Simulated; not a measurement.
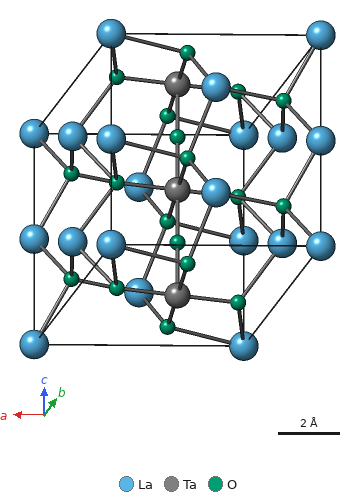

Starting frame of a dynamics run of a 22-atom cell of La₃TaO₇ (set up in Cmmm). The cell was cut from the crystal with space group Cmmm. Style: ball-and-stick. Shown: the simulation cell, from a free direction. Bonds to atoms that aren't drawn are left out.

The calculation used an electronic-structure code, DFT PBE, scalar-relativistic, plane waves, PAW.

The input:
```yaml
crystal:
  lattice:
    - [3.962835, -5.733749, 0.0]
    - [3.962835, 5.733749, 0.0]
    - [0.0, 0.0, 8.16649]
  atoms:
    - { symbol: La, position: [0.0, 0.0, 0.0] }
    - { symbol: La, position: [0.5, 0.0, 0.25] }
    - { symbol: La, position: [0.0, 0.5, 0.25] }
    - { symbol: Ta, position: [0.5, 0.5, 0.0] }
    - { symbol: O, position: [0.5, 0.5, 0.25] }
    - { symbol: O, position: [0.4320659, 0.185545, 0.0] }
    - { symbol: O, position: [0.814455, 0.5679341, 0.0] }
    - { symbol: O, position: [0.5679341, 0.814455, 0.0] }
    - { symbol: O, position: [0.185545, 0.4320659, 0.0] }
    - { symbol: O, position: [0.1301241, 0.8698759, 0.25] }
    - { symbol: O, position: [0.8698759, 0.1301241, 0.25] }
    - { symbol: La, position: [0.0, 0.0, 0.5] }
    - { symbol: La, position: [0.5, 0.0, 0.75] }
    - { symbol: La, position: [0.0, 0.5, 0.75] }
    - { symbol: Ta, position: [0.5, 0.5, 0.5] }
    - { symbol: O, position: [0.5, 0.5, 0.75] }
    - { symbol: O, position: [0.4320659, 0.185545, 0.5] }
    - { symbol: O, position: [0.814455, 0.5679341, 0.5] }
    - { symbol: O, position: [0.5679341, 0.814455, 0.5] }
    - { symbol: O, position: [0.185545, 0.4320659, 0.5] }
    - { symbol: O, position: [0.1301241, 0.8698759, 0.75] }
    - { symbol: O, position: [0.8698759, 0.1301241, 0.75] }
basis:
  ecutwfc: 420.0
kpoints:
  mp_grid: { grid: [2, 2, 2] }
hamiltonian:
  xc: pbe
scf:
  occupations: { method: fermi_dirac, width: 0.17 }
  lower_state_search: "off"
md:
  timestep: 1.5
  n_steps: 360
  ensemble: nvt_langevin
  temperature: 300.0
  initial_velocities: maxwell_boltzmann
  seed: 855863
  friction: 0.02
  temperature_schedule: [{ n_steps: 360, end_temperature: 2000.0 }]
```

Launched with:
```bash
dft run input.yaml --threads 2 --pin off --max-ram 5120MiB --backend cpu --events-out ev --progress --plain --runs-dir out
```

Question: What does the trajectory do?

Answer: Under the programmed temperature the kinetic temperature goes from 292 K (first eighth) to 1421 K (last eighth), with a peak of 1984 K. The potential energy in the second half lies on average 140 meV per atom above the first frame. Root-mean-square distances from the starting positions over the second half, with the common drift of all atoms taken out: O 0.38 Å, La 0.34 Å, Ta 0.17 Å. Against the typical shortest distance between atoms in the first frame, about 2.1 Å these are large excursions, but over 540 fs one can't yet tell strong vibration from the start of diffusion.

Along the run (each row but the first and the last is the mean over the interval that it begins):

```
time (fs)  potential energy (meV/atom)  T (K)
      0.0                          0.0    286
     90.0                         50.0    545
    180.0                         77.9    880
    270.0                        111.1   1121
    360.0                        129.3   1339
    450.0                        178.6   1361
    540.0                        230.5   1675
```

The paths of the atoms:

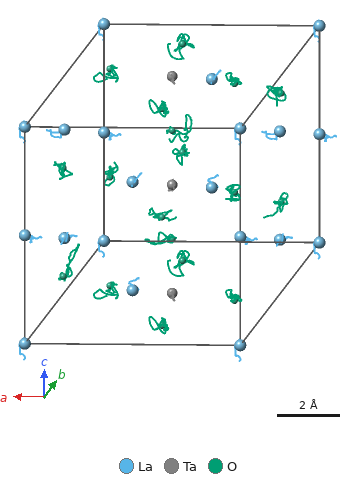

The PBE dynamics run behind this (22 atoms in its input) needed 42 min of wall time on 2 threads of Intel Xeon Platinum 8488C (Sapphire Rapids). The host was shared with other jobs. The program was a development build.
